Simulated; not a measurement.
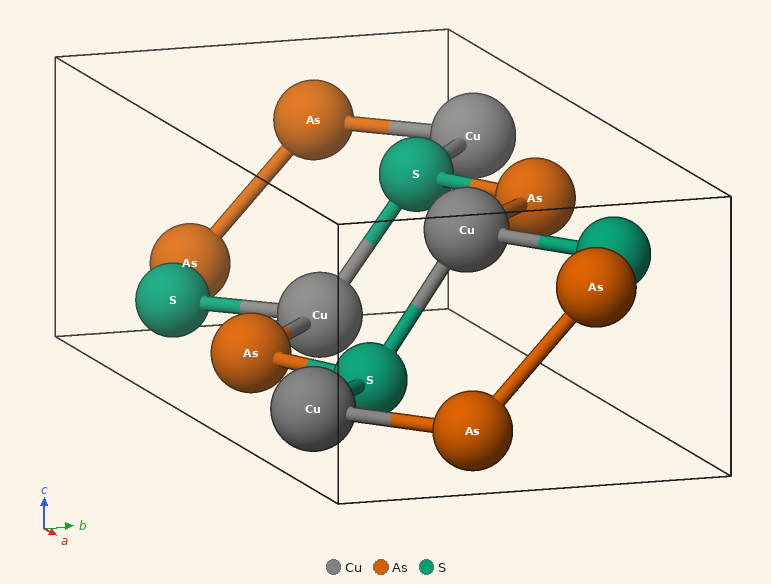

The image is a ball-and-stick drawing of a crystal, viewed slightly off an axis. The parallelepiped is the simulation cell.

```xyz
12
Lattice="11.3132 0.0000 0.0000 0.0000 5.4383 0.0000 0.0000 0.0000 3.7368" Properties=species:S:1:pos:R:3 pbc="T T T"
Cu    3.6900    2.3832    0.8592
Cu    7.6232    3.0551    2.7276
Cu    1.9666    5.1024    2.7276
Cu    9.3466    0.3359    0.8592
As    5.5059    0.8030    0.8171
As    5.8073    4.6353    2.6856
As    0.1507    3.5222    2.6856
As   11.1625    1.9161    0.8171
S     1.8857    0.9736    0.7953
S     9.4275    4.4647    2.6637
S     3.7709    3.6928    2.6637
S     7.5423    1.7455    0.7953
```

All computed values are from DFT, PAW plane waves, r2SCAN. Settings: wavefunction cutoff 500 eV, k-points on a 3×5×7 grid, cold smearing of 0.069 eV, no spin polarisation.

> How charged are the atoms, by the Bader scheme?

Cu +0.48 e; As +0.25 e; S -0.73 e.

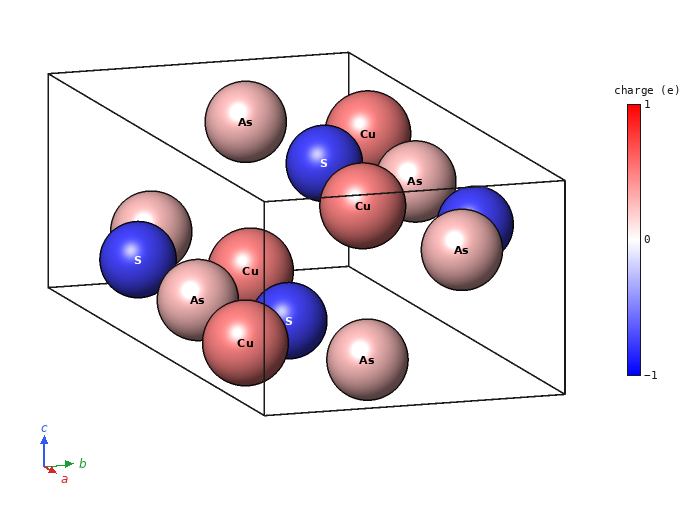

The atoms coloured by those charges.

Note that this is a structure as deposited in the Crystallography Open Database, scaled to 99.0 % of the listed volume, and that it hasn't been relaxed. The program was used for an electronic-structure calculation on it.

Timing: the run behind this (12 atoms in its input) took 15 min on one thread (processor not recorded). The program was a development build.
